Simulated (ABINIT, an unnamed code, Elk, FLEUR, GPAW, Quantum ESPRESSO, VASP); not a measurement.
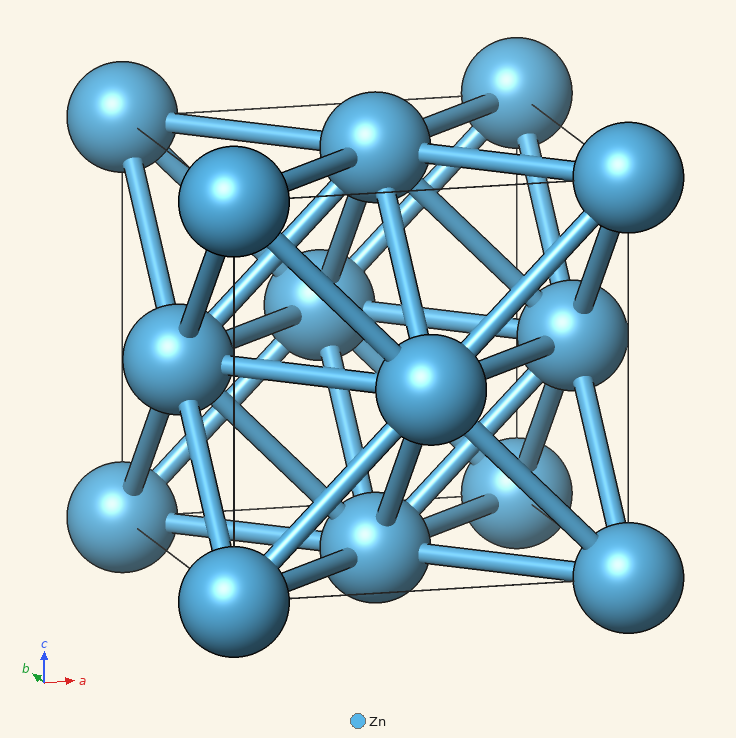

Zn, face-centred cubic (Cu type), space group Fm-3m (No. 225), a = 3.930 Å, b = 3.930 Å, c = 3.930 Å, α = 90.00°, β = 90.00°, γ = 90.00° (15.17 Å³/atom). The crystal in a ball-and-stick representation, seen slightly off an axis. Atoms at the boundary of the conventional unit cell (the box) are drawn once for each face, edge or corner they touch. The cell is a structure listed in the Materials Project. This isn't the form of Zn at room conditions, which is hcp.

The cell was scaled uniformly, at fixed shape and fractional positions, in eight programs or potential sets. Alike in all runs: functional PBE; k mesh 12 × 12 × 12 on the run's cell of 1 atom; occupations fermi-dirac, width 0.05 eV; no spin polarisation; no spin-orbit coupling.

Energies from unnamed-code LAPW (all-electron):

| volume (Å³/atom) | E − E(lowest point) (meV/atom) |
| --- | --- |
| 14.259 | 12.09 |
| 14.563 | 4.92 |
| 14.866 | 1.02 |
| 15.169 | 0.00 |
| 15.473 | 1.51 |
| 15.776 | 5.26 |
| 16.080 | 10.96 |

### What equilibrium volume and bulk modulus do these points give?

V0 = 15.13 Å³/atom (a0 = 3.926 Å), B0 = 67.7 GPa and B0′ = 5.3. V0 lies 0.2 % below the volume of the cell as given.

The same fit in all programs:

```tsv
program	V0 (Å³/atom)	a0 (Å)	B0 (GPa)	B0′
unnamed-code LAPW (all-electron)	15.13	3.926	67.7	5.3
FLEUR (all-electron)	15.13	3.926	67.5	5.1
VASP (PBE potentials, release 64 Zn)	15.20	3.932	67.4	5.3
unnamed code (unnamed-code PAW soft_1)	15.13	3.926	67.6	5.3
Elk (all-electron)	15.13	3.926	67.7	5.5
ABINIT (JTH PAW PBE v2.0)	?	?	?	?
GPAW (PAW data 1.2.1)	15.06	3.920	69.0	5.5
Quantum ESPRESSO (SSSP 1.3 efficiency)	15.16	3.929	67.6	5.3
```

### What does ABINIT (JTH PAW PBE v2.0) give?

V0 = 15.13 Å³/atom, a0 = 3.926 Å, B0 = 68.2 GPa and B0′ = 5.2. The other rows span 15.06 to 15.20 Å³/atom and 67.4 to 69.0 GPa.

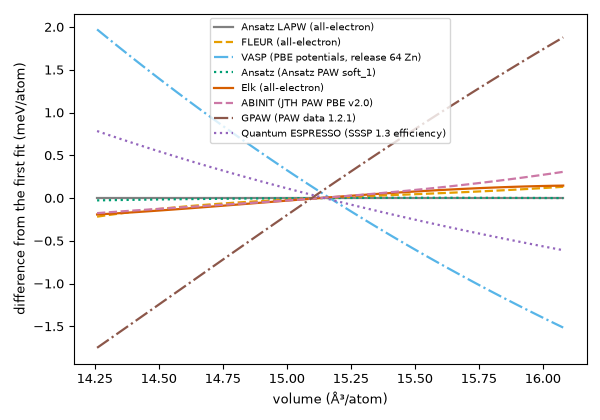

Each fitted curve, counted from its own minimum, less that of unnamed-code LAPW (all-electron). With one functional throughout, the spread comes from potentials, basis sets and numerical settings; B0′ is uncertain by a few tenths over so narrow a range.

Wall time of the runs, where recorded: PBE equation of state in the unnamed code (2 runs), 6.8 to 35 s each on one thread. The hosts were shared, and the unnamed code was a development build. Quantum ESPRESSO was version 7.5.
